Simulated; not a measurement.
System: ZrS₃ (a slab or sheet, periodic in two directions).

Structure:
```yaml
crystal:
  lattice:
    - [3.61040, 0.00000, 0.00000]
    - [0.00000, 5.10080, 0.00000]
    - [0.00000, 0.00000, 37.86290]
  atoms:
    - { symbol: S, position: [0.25000, 0.63265, 0.42206] }
    - { symbol: S, position: [0.25000, 0.22357, 0.42211] }
    - { symbol: Zr, position: [0.75000, 0.42833, 0.46352] }
    - { symbol: S, position: [0.75000, 0.92834, 0.48702] }
    - { symbol: S, position: [0.25000, 0.42841, 0.51298] }
    - { symbol: Zr, position: [0.25000, 0.92842, 0.53648] }
    - { symbol: S, position: [0.75000, 0.13318, 0.57789] }
    - { symbol: S, position: [0.75000, 0.72410, 0.57794] }
```

Input of one of the runs behind the figure:
```
crystal:
  lattice:
    - [3.682584492, 0.0, 0.0]
    - [0.0, 5.1008305048, 0.0]
    - [0.0, 0.0, 37.8628839904]
  atoms:
    - { symbol: S, position: [0.25, 0.6326481805, 0.4220561947] }
    - { symbol: S, position: [0.25, 0.223573058, 0.4221135744] }
    - { symbol: Zr, position: [0.75, 0.4283282083, 0.463519335] }
    - { symbol: S, position: [0.75, 0.9283398397, 0.487023725] }
    - { symbol: S, position: [0.25, 0.4284088863, 0.512976275] }
    - { symbol: Zr, position: [0.25, 0.9284205177, 0.536480665] }
    - { symbol: S, position: [0.75, 0.133175668, 0.5778864256] }
    - { symbol: S, position: [0.75, 0.7241005455, 0.5779438053] }
  periodic: [true, true, false]
basis:
  ecutwfc: 420
kpoints:
  mp_grid: { grid: [8, 6, 1] }
  band_path:
    path:
      - [0, 0, 0]
      - [0.5, 0, 0]
      - [0.5, 0.5, 0]
      - [0, 0.5, 0]
      - [0, 0, 0]
      - [0.5, 0.5, 0]
    npoints: 8
hamiltonian:
  xc: pbe
  dispersion: d3bj
scf:
  occupations: { method: gaussian, width: 0.02 }
output:
  forces: true
  stress: true
  eigenvalues: true
relax:
  adjacent_minimum: "off"
  f_tol: 0.01
  max_steps: 40
```

Run as:
```bash
dft run input.yaml --threads 2 --pin off --max-ram 5120MiB --backend cpu --events-out ev --progress --plain --runs-dir out
```

How it was computed, with an electronic-structure code: a free-standing sheet under strain in its plane, atoms relaxed at each strain, energy counts from the given unstrained cell, the sheet is isolated along c, plane waves with PAW datasets, Γ-centred k mesh. Level: PBE with D3(BJ), no spin polarisation.

- wave cutoff: 420 eV
- k mesh: 8×6×1
- occupations: Gaussian
- smearing width: 0.02 eV
- boundary: isolated
- strain kind: along x

Predict the energy change against strain. The strain takes the values −2, 0, 2, 5 %.

The energy rises on both sides of the starting structure, which is therefore the lowest of these points. The energy change is 31 meV/cell at strain −2 % and 170 meV/cell at 5 %; the lowest computed point is at strain 0 % (0 meV/cell), and no other minimum shows.

| strain (%) | energy change (meV/cell) |
| --- | --- |
| −2 | 31 |
| 0 | 0 |
| 2 | 29 |
| 5 | 170 |

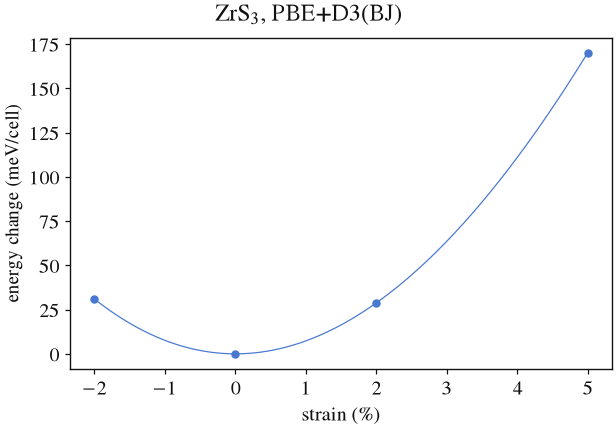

Wall time of the runs with 8 atoms in the input: PBE+D3(BJ) cell relaxation, 1.7 min on 2 threads of Intel Xeon 6975P-C (Granite Rapids); PBE+D3(BJ) relaxation (3 runs), 2.8 to 3.6 min each on 2 threads of Arm Neoverse N1. This isn't a like-for-like benchmark. The hosts were shared with other jobs. The program was a development build.
